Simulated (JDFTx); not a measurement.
**RhH: 7 runs along one coordinate**

System: RhH (Fm-3m, 2 atoms in the cell).
Method: Kohn-Sham DFT of a periodic cell, PBE, PseudoDojo-SR-PBE-0.5-standard, no spin polarisation (JDFTx 1.7.0 (patched build)).

The 7 runs differ only in the geometry, by an even scaling of the cell at fixed fractional positions. The structure derives from a Materials Project entry.

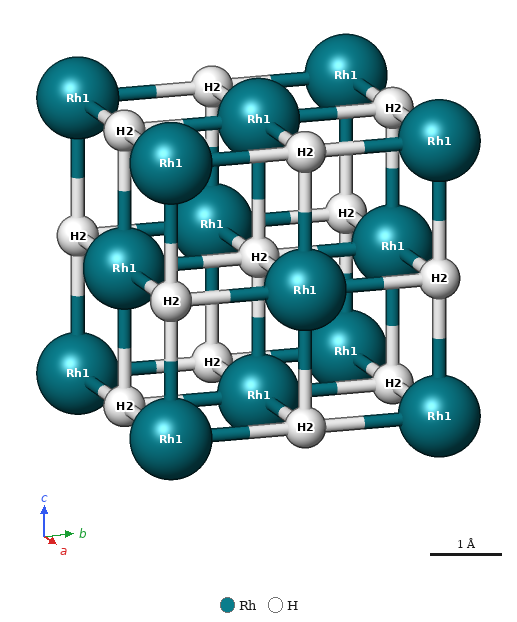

Figure 1. The structure of run 4 (ball-and-stick view of the cell 4 times as large as that of the calculation, set on its symmetry axes, seen slightly off an axis; atoms are numbered from 1 in the order of the input).

### Input of run 4
```
lattice \
    0.0000000000     3.8030339182     3.8030339182 \
    3.8030339182     0.0000000000     3.8030339182 \
    3.8030339182     3.8030339182     0.0000000000
coords-type Lattice
ion Rh     0.0000000000     0.0000000000     0.0000000000 1
ion H      0.5000000000     0.5000000000     0.5000000000 1

ion-species pseudo/Rh.upf
ion-species pseudo/H.upf
elec-cutoff 44 352
elec-ex-corr gga-PBE
kpoint-folding 11 11 11
elec-smearing Fermi 0.0018374661
elec-n-bands 15
electronic-SCF nIterations 100 energyDiffThreshold 1e-09
electronic-minimize nIterations 30 energyDiffThreshold 1e-7
forces-output-coords Cartesian

dump-name run.$VAR
dump End Ecomponents EigStats BandEigs Kpoints Forces Stress ElecDensity Dtot KEdensity
```

Command:
```bash
jdftx -c 1 -i HRh.in -o HRh.out
```

Run 6 differs from it as follows:
```diff
-    0.0000000000     3.8030339182     3.8030339182 \
-    3.8030339182     0.0000000000     3.8030339182 \
-    3.8030339182     3.8030339182     0.0000000000
+    0.0000000000     3.8530795773     3.8530795773 \
+    3.8530795773     0.0000000000     3.8530795773 \
+    3.8530795773     3.8530795773     0.0000000000
```

### Results, with one run withheld

| run | volume per atom (Å³) | free energy per atom, from the lowest run given (meV) | pressure (GPa) |
| --- | --- | --- | --- |
| 1 | 7.662 | 33.47 | 19.93 |
| 2 | 7.825 | 16.42 | 13.46 |
| 3 | 7.988 | 5.60 | 7.68 |
| 4 | 8.151 | 0.33 | 2.53 |
| 5 | 8.314 | 0.00 | −2.04 |
| 6 | 8.477 | ? | ? |
| 7 | 8.640 | 12.06 | −9.75 |

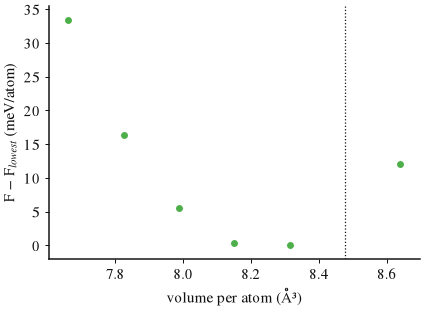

Figure 2. Free energy per atom of the runs given; the dotted line marks run 6.

What should run 6 give?

A cubic polynomial in V^(−2/3) (the Birch–Murnaghan form), fitted to the 6 runs given, misses them by under 0.01 meV per atom. With x = V^(−2/3) − 0.24822 Å⁻², it reads F = 1.8013 + 1412.8 x + 2.2508e+05 x² + 3.8417e+05 x³ (meV per atom). At run 6 it gives 4.07 meV per atom, and the run itself gives 4.07. The slope of the fit gives a pressure −dF/dV of −6.00 GPa there, and the run prints −6.11 GPa. The two needn't agree exactly: the fit is approximate, and the printed stress carries an error of its own. The fit has its minimum at 8.243 Å³ per atom, where V d²F/dV² gives 230 GPa: the bulk modulus at this level, since symmetry fixes the shape and the positions.

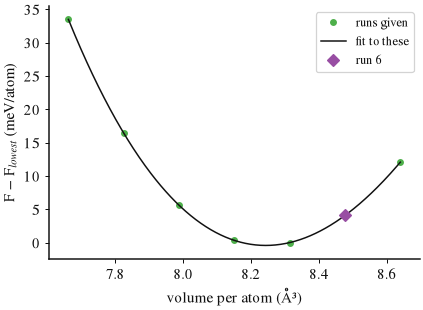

Figure 3. The fit and the withheld run.

### Some lines of the output (run 6)
```
[...]
unit cell volume = 114.407
     Etot =     -111.5078194245243708
        F =     -111.5085596454991332
	HOMO-LUMO gap: +0.001229
	Optical gap  : +0.002218 at state 10 ( [ +0.000000 +0.090909 +0.454545 ] spin 0 )
```

Run times: 7 timed runs behind this (PBE equation of state; inputs of 2 atoms) took 35 to 62 s of wall time each (median 61 s), on one thread of Arm Neoverse V1. The hosts were shared with other jobs, which can slow a run.
